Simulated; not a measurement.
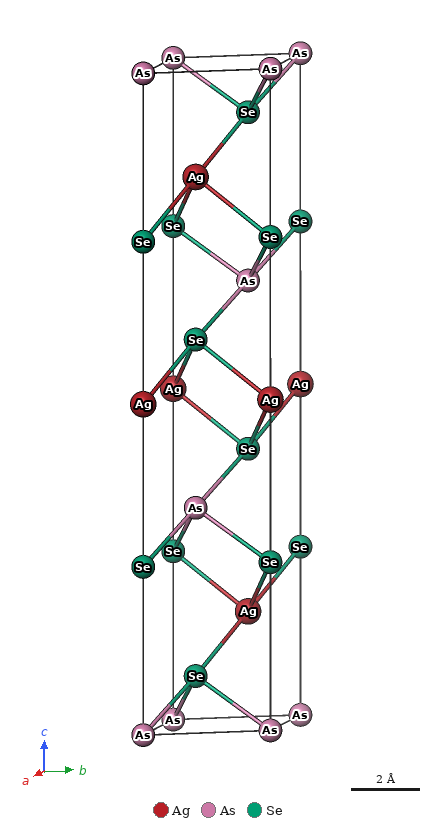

A ball-and-stick rendering, viewed slightly off an axis. The conventional unit cell is drawn as a box. Cell: a = 3.92 Å, b = 3.92 Å, c = 19.65 Å, α = 90.00°, β = 90.00°, γ = 120.00°.

Its origin is a structure as deposited in the Crystallography Open Database. Earlier steps of the study may have refined or changed the cell and positions. It went into a calculation with the program.

What is this?

It has the composition AgAsSe₂. It is rhombohedral (trigonal R), space group R-3m (No. 166). In terms of structure types, this is α-NaFeO₂ type. Counting shared atoms by their share gives 3 Ag, 3 As, 6 Se, or 12 atoms. The numbers of neighbours within bonding distance are Ag 6, As 6 and Se 6.

Level of theory and settings: DFT PBE, scalar-relativistic, plane waves, PAW, a basis cut at 420 eV, k-points about 0.16 Å⁻¹ apart, Gaussian smearing of 0.1 eV, no spin polarisation.

What is the electronic character?

No gap: in this calculation bands cross the Fermi level.

Predict the Bader charges.

Ag +0.33 e; As +0.57 e; Se -0.45 e.

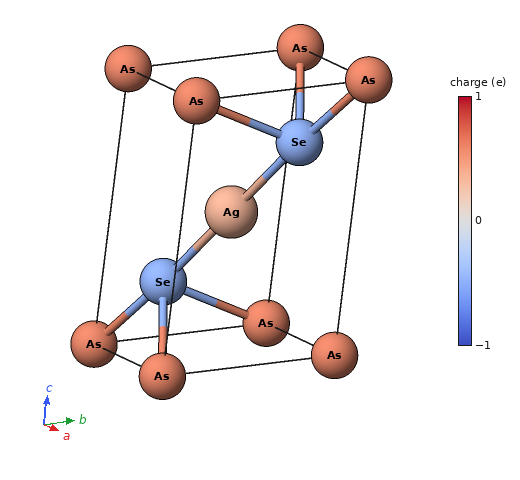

The atoms coloured by those charges. The run's cell of 4 atoms is drawn in a reduced setting, so axes and origin can differ from the first picture.

Can this geometry be taken as optimised?

Yes. All forces vanish to within 0.01 eV/Å. The pressure is 0.0 GPa, close to zero.

The PBE single point behind this (4 atoms in its input) took 67 s of wall time on one thread of Intel Xeon 6975P-C (Granite Rapids). Launch command: `dft run input.yaml --threads 1 --pin off --max-ram 2560MiB --backend cpu --events-out ev --progress --plain --runs-dir out`. The host was shared with other jobs. The program was a development build.
